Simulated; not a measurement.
**W₃Si: geometry relaxation (part 2 of 2)**

The same run, continued: W₃Si (Im-3m, 4 atoms in the cell); DFT PBE, scalar-relativistic, plane waves, PAW, no spin polarisation; cutoff 420 eV, 12×12×12 k-mesh, Gaussian smearing of 0.1 eV. The structure derives from a Materials Project entry.

Geometry of the input (Å; fractional positions):
```
-2.6062  2.6062  2.6062
2.6062  -2.6062  2.6062
2.6062  2.6062  -2.6062
Si 0.0000  0.0000  0.0000
W  0.5000  0.5000  0.0000
W  0.5000  0.0000  0.5000
W  0.0000  0.5000  0.5000
```

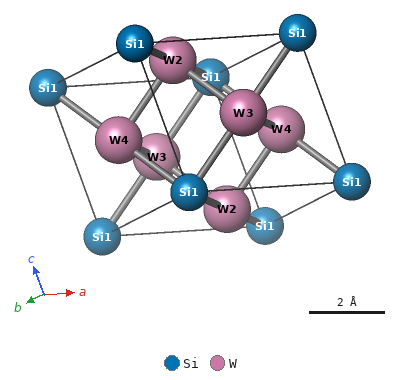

Fig. 1: The geometry at step 3 of the log (ball-and-stick view of the cell of the calculation, seen at an oblique angle; atoms are numbered from 1 in the order of the input).

```
basis re-selected at this cell: Δ(F+E_penalty+E_count) = +5.572e-5 eV, ΔP = -0.000 GPa vs the last step (what re-selecting the basis moved, of the pressure what is left beyond the Pulay correction that the steps carried, after the strain that the cell walked since its last selection, with what the two solves' SCF thresholds leave and, on support functions, any second-order correction that the steps lacked; it is no measure of the basis error at this ecutwfc). This SCF's stress stands 2.95e-3 GPa from its target on what of the cell is left free (relax.cell.stress_tol is 5.00e-2 GPa) and its largest allowed force component is 1.66e-29 eV/Å (relax.f_tol is 5.00e-3 eV/Å): within both
SCF converged after 7 iterations
Free energy (F): -31784.892510 eV
Harris-Foulkes:  -31784.892510 eV  (|F-HF|=7.28e-12)
Internal energy: -31784.865008 eV  (E = F + TS)
E sigma→0 (E₀):  -31784.878759 eV
Entropy (-TS):   -0.027502 eV (-6.875 meV/atom)
Fermi energy:    16.747136 eV
--- Per-component energies (eV) ---
  E_band       = -430.411635
  E_kinetic    = 1386.421418
  E_local      = -2675.558994  (includes V_loc(G=0)·N_el)
  E_nonlocal   = 34.766408
  E_hartree    = 980.185097
  E_xc         = -851.965742
  E_vxc        = -758.012736  (∫ρ·V_xc dr)
  E_paw        = -26201.391372  (= ΣΔE_a)
  E_vpaw       = -378.397746  (= ΣTr[D̂ρ^β])
  E_aug_tail   = -0.000179  (compensation charges beyond the density's cutoff)
  E_ewald      = -4457.321644
  E_smearing   = -0.027502  (= −TS)
  E_closure    = 0.000000  (closes the sum)
  Σ components = -31784.892510   (vs F -31784.892510, Δ=0.00e0)
--- Forces (eV/Å), atoms counted from 1 ---
  atom   1  Si    -0.00000000     0.00000000     0.00000000
  atom   2  W      0.00000000    -0.00000000     0.00000000
  atom   3  W      0.00000000    -0.00000000     0.00000000
  atom   4  W     -0.00000000    -0.00000000     0.00000000
  max |Σ_I F_I| component: 4.96e-29 eV/Å
--- Stress (GPa, compression-positive) ---
       -0.002951       0.000000      -0.000000
       -0.000000      -0.002951      -0.000000
        0.000000       0.000000      -0.002951
  P = ⅓ Tr σ = -0.0030 GPa (-0.030 kbar)
--- Band table (eV; the first three rows and the last of 72) ---
  k-point 0: bands = ["-57.1722", "-57.0069", "-57.0069", "-21.9842", "-21.9842", "-21.9842", "-21.4363", "-21.4363", "-21.4363", "-20.6298", "-20.6298", "-20.6298", "6.3883", "12.1012", "12.1012", "12.1012", "12.1886", "12.9562", "12.9562", "16.4235", "16.4235", "16.4235", "17.1807", "17.1807", "18.6853", "18.6853", "18.6853", "20.5052"]
  k-point 1: bands = ["-57.1696", "-57.0094", "-57.0070", "-21.9846", "-21.9637", "-21.9625", "-21.4384", "-21.4358", "-21.4349", "-20.6553", "-20.6539", "-20.6304", "6.4785", "12.1118", "12.1127", "12.1819", "12.2468", "12.9927", "13.0464", "15.6918", "16.0911", "16.4174", "17.5092", "17.9153", "18.5511", "18.6983", "18.7440", "20.2129"]
  k-point 2: bands = ["-57.1623", "-57.0167", "-57.0072", "-21.9856", "-21.9032", "-21.8987", "-21.4441", "-21.4347", "-21.4312", "-20.7293", "-20.7241", "-20.6318", "6.7416", "12.0063", "12.1441", "12.4219", "12.4973", "13.1190", "13.3038", "14.8212", "15.6616", "16.4106", "17.9438", "18.1066", "18.1264", "18.8868", "19.4321", "19.4958"]
  k-point 71: bands = ["-57.1155", "-57.1155", "-56.9548", "-22.0237", "-22.0237", "-22.0237", "-21.3992", "-21.3992", "-21.3992", "-20.6353", "-20.6353", "-20.6353", "7.8993", "12.1037", "12.1037", "13.3974", "13.7365", "13.7365", "13.7365", "14.0175", "14.0175", "14.0175", "16.7669", "16.7669", "17.8878", "17.8878", "17.8878", "20.3030"]
--- Relaxed structure (3 steps of the walk, 2 accepted, 1 SCFs on fresh bases) ---
  F+E_penalty+E_count = -31784.89251008 eV   max|allowed force component| = 1.660e-29 eV/Å   (the final SCF, on the basis selected at the relaxed cell)
  cell:  # Å, volume = 70.6100 Å³
    - [-2.603766190820645, 2.603766190820645, 2.603766190820645]
    - [2.603766190820645, -2.603766190820645, 2.603766190820645]
    - [2.603766190820645, 2.603766190820645, -2.603766190820645]
  atoms:
    - { symbol: Si, position: [1.1901858233691121e-47, -1.2741989403128144e-46, -1.2391934749196052e-46] }
    - { symbol: W, position: [0.5, 0.5, 1.7473628820644922e-35] }
    - { symbol: W, position: [0.5, 3.106422901450297e-35, 0.5] }
    - { symbol: W, position: [-5.8245429402091995e-36, 0.5, 0.5] }
```

Trajectory as extended XYZ (Å, eV, eV/Å), 4 frames, from step=1 to step=4
```
4
Lattice="-2.6062 2.6062 2.6062 2.6062 -2.6062 2.6062 2.6062 2.6062 -2.6062" Properties=species:S:1:pos:R:3:forces:R:3 step=1 energy=-31784.89218 pressure_GPa=-0.53
Si    0.0000    0.0000    0.0000    0.0000   0.0000   0.0000
W     0.0000    0.0000    2.6062    0.0000   0.0000   0.0000
W     0.0000    2.6062    0.0000    0.0000   0.0000   0.0000
W     2.6062    0.0000    0.0000    0.0000   0.0000   0.0000
4
Lattice="-2.6008 2.6008 2.6008 2.6008 -2.6008 2.6008 2.6008 2.6008 -2.6008" Properties=species:S:1:pos:R:3:forces:R:3 step=2 energy=-31784.89216 pressure_GPa=0.65 accepted=F
Si    0.0000    0.0000    0.0000    0.0000   0.0000   0.0000
W     0.0000    0.0000    2.6008    0.0000   0.0000   0.0000
W     0.0000    2.6008    0.0000    0.0000   0.0000   0.0000
W     2.6008    0.0000    0.0000    0.0000   0.0000   0.0000
4
Lattice="-2.6038 2.6038 2.6038 2.6038 -2.6038 2.6038 2.6038 2.6038 -2.6038" Properties=species:S:1:pos:R:3:forces:R:3 step=3 energy=-31784.89257 pressure_GPa=-0.00
Si    0.0000    0.0000    0.0000    0.0000   0.0000   0.0000
W     0.0000    0.0000    2.6038    0.0000   0.0000   0.0000
W     0.0000    2.6038    0.0000    0.0000   0.0000   0.0000
W     2.6038    0.0000    0.0000    0.0000   0.0000   0.0000
4
Lattice="-2.6038 2.6038 2.6038 2.6038 -2.6038 2.6038 2.6038 2.6038 -2.6038" Properties=species:S:1:pos:R:3:forces:R:3 step=4 energy=-31784.89251 pressure_GPa=-0.00
Si    0.0000    0.0000    0.0000    0.0000   0.0000   0.0000
W     0.0000    0.0000    2.6038    0.0000   0.0000   0.0000
W     0.0000    2.6038    0.0000    0.0000   0.0000   0.0000
W     2.6038    0.0000    0.0000    0.0000   0.0000   0.0000
```

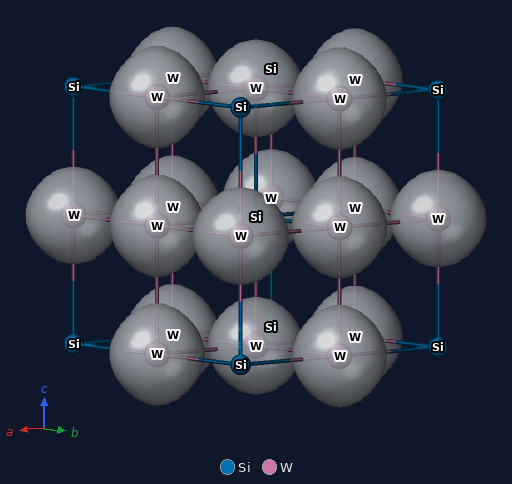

Fig. 2: Isosurface of the valence charge density (pseudo) at 0.8 e/Å³ (grey), seen at an oblique angle. Sticks mark near contacts. The outline is the cell set on symmetry axes. At this value the density breaks into separate islands; it holds about 60 % of the electrons treated as valence (semicore included). It is pinched off along the Si–W (2.60 Å) and W–W (2.60 Å) contacts. On the grid the lowest density along these lines, outside the cores, is 0.4 e/Å³ (Si–W, 2.60 Å) and 0.55 e/Å³ (W–W, 2.60 Å). The plotted fields are those of the smooth pseudo-waves, so they aren't physical inside the PAW spheres.

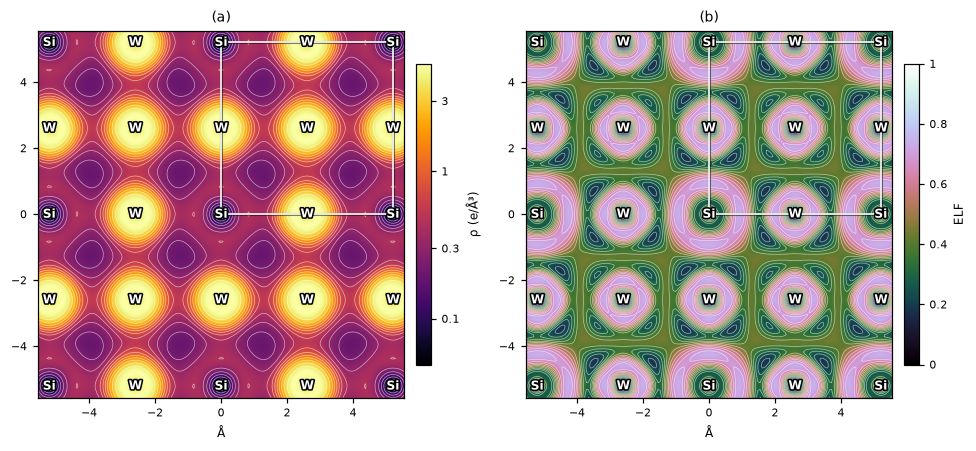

Fig. 3: (a) valence charge density (pseudo); (b) electron localisation function on the (001) plane of the conventional cell. Atoms in the plane: Si and W. Si–W (2.60 Å): the density is about 0.41 e/Å³ at the midpoint; the ELF is about 0.45 at the midpoint. W–W (2.60 Å): ρ at the midpoint is about 0.55 e/Å³; the ELF is about 0.40 at the midpoint (no shared electron pair). Away from the nuclei the density in this plane falls to 0.19 e/Å³ at its lowest. The strong features right at W lie inside the PAW spheres (semicore, d or f shells) and say nothing about bonding.

Key numbers

```json
{"quantity": "outcome", "value": "converged"}
{"quantity": "space group (tolerance 0.01 Å)", "value": "Im-3m (229)"}
{"quantity": "electrons treated", "value": "46"}
{"quantity": "free energy", "value": "−31784.8925 eV"}
{"quantity": "Fermi energy", "value": "16.747 eV"}
{"quantity": "gap on the k-point mesh", "value": "none (metallic)"}
{"quantity": "pressure", "value": "0.00 GPa"}
{"quantity": "final volume", "value": "70.61 Å³"}
{"quantity": "largest force (length of the vector) at the end", "value": "under 0.001 eV/Å"}
{"quantity": "final cell", "value": "a = 4.510 Å, b = 4.510 Å, c = 4.510 Å, α = 109.47°, β = 109.47°, γ = 109.47°"}
{"quantity": "hardware", "value": "2 threads of Oxide Virtual Turin-like (Zen 5), 32 GiB of memory available, shared host"}
{"quantity": "wall time", "value": "16 s (CPU time 31 s)"}
{"quantity": "peak memory", "value": "0.48 GiB"}
```

Notes

Spin–orbit coupling is left out, which matters for W.
